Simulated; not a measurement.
Take the following structure.

```
Au
1.0
     2.68291    0.00000    0.00000
     0.00000    2.68291    0.00000
     0.00000    0.00000    3.95917
Au
2
Direct
  0.00000 0.00000 0.00000
  0.50000 0.50000 0.50000
```

### Before looking at a picture, describe the arrangement of atoms.

The element is gold. Symmetry: I4/mmm (No. 139), body-centred tetragonal lattice. The cell holds two atoms. The neighbours of Au are twelve Au in a cuboctahedral arrangement at 2.68 to 2.74 Å. The bonds build a three-dimensional framework.

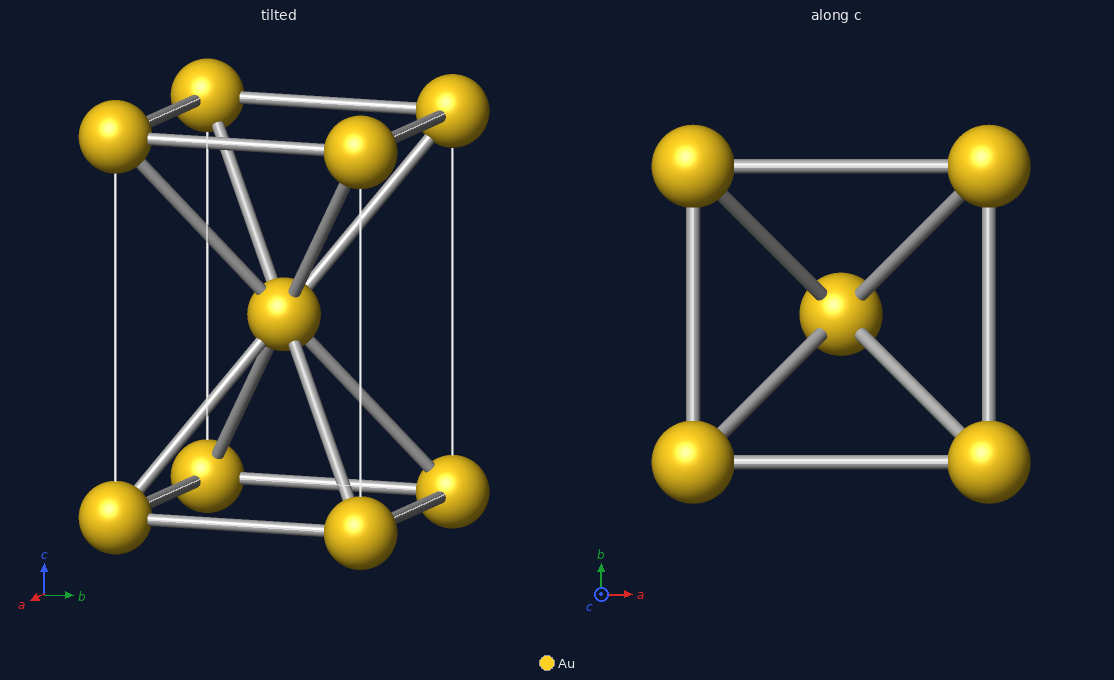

Ball-and-stick representation of a periodic structure, projected slightly off an axis and along the c axis. The parallelepiped is the conventional unit cell.

The structure was taken from a measured structure from the Crystallography Open Database. The cell was then strained or its atoms displaced on purpose. A calculation with the program used it as input.

At this level of theory the cell isn't at rest (compressed, at 59 GPa), so its distances can differ from those at equilibrium, the more so the softer the solid.

Run time: the r2SCAN single point behind this took 27 s of wall time on one thread (processor not recorded). The program was a development build.
